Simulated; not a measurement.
A series of calculations on YB$_{2}$

**1. Relaxation**

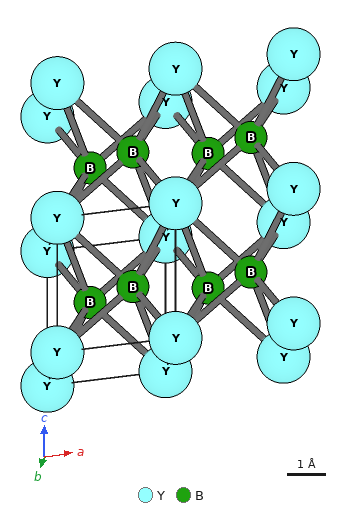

Starting structure of crystalline YB$_{2}$ (set up in P6/mmm). A ball-and-stick model of the cell of the calculation, repeated 2 × 1 × 2 with one cell outlined, seen from a free direction.

Case: biaxial strain in the a-b plane of +6.0 %; c and atoms relaxed.

These are results of DFT PBEsol, scalar-relativistic, plane waves, PAW, not measurements.

Input
```yaml
crystal:
  lattice:
    - [3.4688684704, 0.0, 0.0]
    - [-1.7344342352, 3.0041282177, 0.0]
    - [0.0, 0.0, 3.6880632405]
  atoms:
    - { symbol: "Y", position: [0.0, 0.0, 0.0] }
    - { symbol: B, position: [0.3333333333, 0.6666666667, 0.5] }
    - { symbol: B, position: [0.6666666667, 0.3333333333, 0.5] }
basis:
  ecutwfc: 420
kpoints:
  mp_grid: { grid: [15, 15, 12] }
hamiltonian:
  xc: pbesol
scf:
  occupations: { method: gaussian, width: 0.1 }
output:
  forces: true
  stress: true
  eigenvalues: true
relax:
  adjacent_minimum: "off"
  f_tol: 0.008
  max_steps: 40
  cell: { stress_tol: 0.015, fix: [a, b, gamma] }
```

Command:
```bash
dft run input.yaml --threads 1 --pin off --max-ram 1331MiB --backend cpu --events-out ev --progress --plain --runs-dir out
```

Predict the outcome.

The atoms keep their places relative to the cell (all moves are under 0.005 Å). The drawn cell changes as follows: a = b unchanged at 3.469 Å, c 3.688 → 3.726 Å (+1.0 %); the volume changes by +1.0 %. Some distances before and after: Y1–B2 2.722 → 2.735 Å. The space group stays P6/mmm (No. 191). The energy falls by 3.8 meV per cell of the calculation in 2 accepted moves (4 points after the start). All forces vanish by symmetry, so only the cell relaxes. Pressure: −11.79 GPa at the start and −13.11 GPa at the end. The line search rejected the trial step at point 1 of the run, counted from 0. The SCF was repeated once at an unchanged geometry on a basis and grid sized afresh for the cell, which shifted the energy by 0.3 meV per cell of the calculation at most.

History of the run:

```json
{"step": "0", "E − E(0), meV/atom": "0.00", "pressure, GPa": "-11.79", "volume, Å³/atom": "12.811", "note": ""}
{"step": "1", "E − E(0), meV/atom": "2.99", "pressure, GPa": "-15.34", "volume, Å³/atom": "13.185", "note": "rejected"}
{"step": "2", "E − E(0), meV/atom": "-1.17", "pressure, GPa": "-13.17", "volume, Å³/atom": "12.949", "note": ""}
{"step": "3", "E − E(0), meV/atom": "-1.18", "pressure, GPa": "-13.12", "volume, Å³/atom": "12.944", "note": ""}
{"step": "4", "E − E(0), meV/atom": "-1.28", "pressure, GPa": "-13.11", "volume, Å³/atom": "12.944", "note": "same geometry, new basis"}
```

After the run, drawn alike:

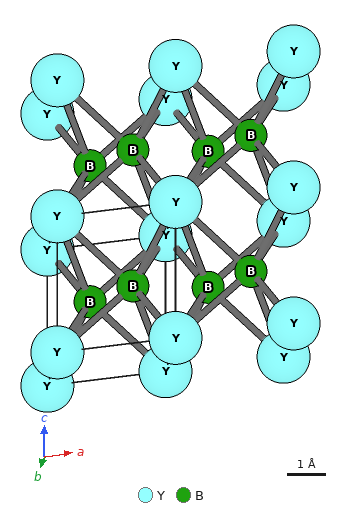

**2. Relaxation**

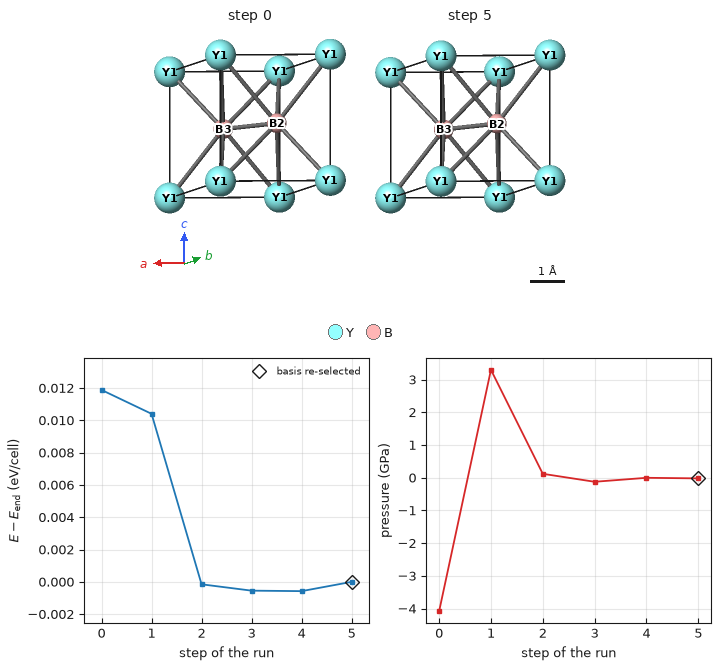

First and last geometry of a relaxation of solid YB2 (set up in P6/mmm), with the history of the run. Style: ball-and-stick. Shown: the cell of the calculation, from a free direction.

All numbers below come from DFT PBEsol, scalar-relativistic, plane waves, PAW. Set-up: plane-wave cutoff 420 eV; k-point mesh 15 × 15 × 12; occupations gaussian; smearing width 0.1 eV; no spin polarisation; cell and atoms relaxed; force threshold 0.005 eV/Å; at most 80 steps.

Question: What do the curves and the structures tell?

Answer: It converged. The energy falls by 11.9 meV per cell of the calculation in 4 accepted moves (5 points after the start). All forces vanish by symmetry, so only the cell relaxes. The pressure goes from −4.08 to −0.02 GPa. At 1 point the geometry stayed and the basis and grid were re-selected for the new cell (energy shift of 0.6 meV per cell of the calculation at most each time). The atoms keep their places relative to the cell (all moves are under 0.005 Å). The volume changes by −2.4 %, with a = b 3.304 → 3.273 Å (−1.0 %), c 3.846 → 3.826 Å (−0.5 %). Among the contacts that change: Y1–Y1 3.304 → 3.273 Å, Y1–B2 2.709 → 2.689 Å, B2–B3 1.908 → 1.889 Å. The space group stays P6/mmm (No. 191).

**3. A change**

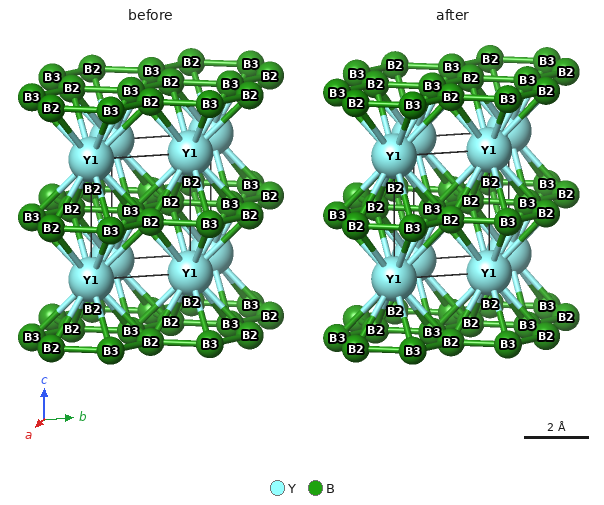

Left: crystalline YB₂ (set up in P6/mmm). Right: the same structure after one change, at the same scale. A ball-and-stick model of the cell of the calculation, seen slightly off an axis.

These are results of DFT PBEsol, scalar-relativistic, plane waves, PAW, not measurements. Set-up: plane-wave cutoff 420 eV; k-point mesh 15 × 15 × 12; occupations gaussian; smearing width 0.1 eV; no spin polarisation.

Which change leads from the left to the right?

Answer. Biaxial strain in the a–b plane, −4.0 %, is applied. The c axis and the atoms are relaxed.

How do the computed properties respond?

Answer. It costs 48.0 meV per atom. Pressure: 0.0 GPa before, 11.4 GPa after. The principal stresses (compression positive) are 0.0 GPa along c and 17.1 GPa across it. Cell: a = b 3.273 → 3.142 Å (−4.0 %), c 3.826 → 3.908 Å (+2.2 %). Volume −5.9 %. No atom moves by more than 0.005 Å relative to the cell. Some distances before and after: B–B 1.889 → 1.814 Å, B–Y 2.689 → 2.666 Å. The space group stays P6/mmm (No. 191).

**4. Series**

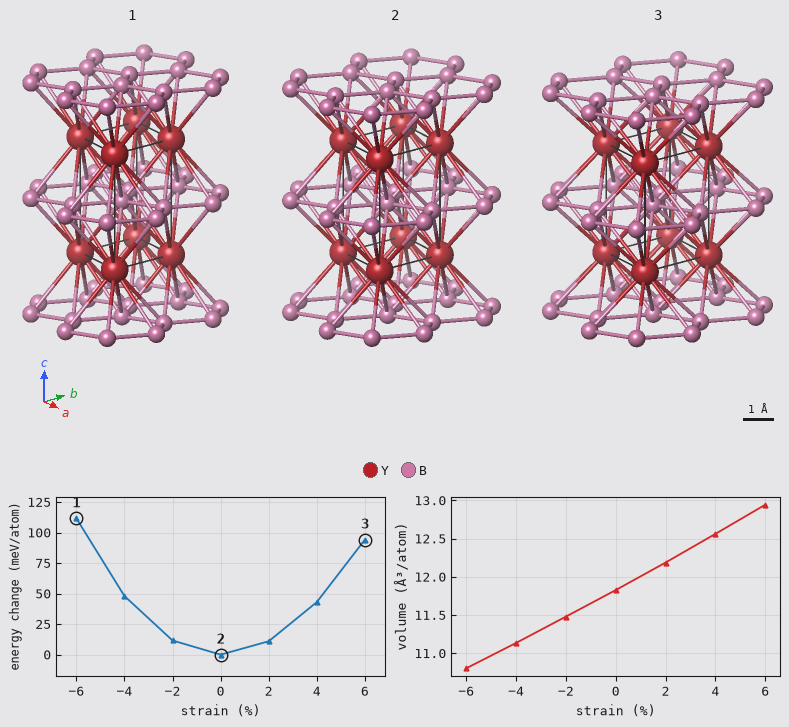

Members of a series of calculations on solid YB2 (set up in P6/mmm), marked on the first curve. A ball-and-stick model of the cell of the calculation, seen slightly off an axis.

Level of theory: DFT PBEsol, scalar-relativistic, plane waves, PAW. Settings: plane-wave cutoff 420 eV; k-point mesh 15 × 15 × 12; occupations gaussian; smearing width 0.1 eV; no spin polarisation.

Question: Which kind of strain is it, and how does the structure respond?

Answer: Biaxial strain in the a–b plane, c and atoms relaxed. 1 (strain −6.0 %): energy change 112 meV/atom, volume 10.80 Å³ per atom. 2 (strain 0.0 %): energy change 0.0 meV/atom, volume 11.83 Å³ per atom. 3 (strain 6.0 %): energy change 94.3 meV/atom, volume 12.94 Å³ per atom. The rest compares 1 with 3. The volume changes by +19.8 %, with a = b 3.076 → 3.469 Å (+12.8 %), c 3.955 → 3.726 Å (−5.8 %). Among the bonded contacts that change: B–B 1.776 → 2.003 Å, B–Y 2.658 → 2.735 Å.

Wall time of the runs with 3 atoms in the input, where recorded: PBEsol single point, 6.5 s; PBEsol cell relaxation (7 runs), 23 to 32 s each. They ran on one thread (processor not recorded). The times give a sense of scale, and aren't a controlled comparison. The program was a development build.
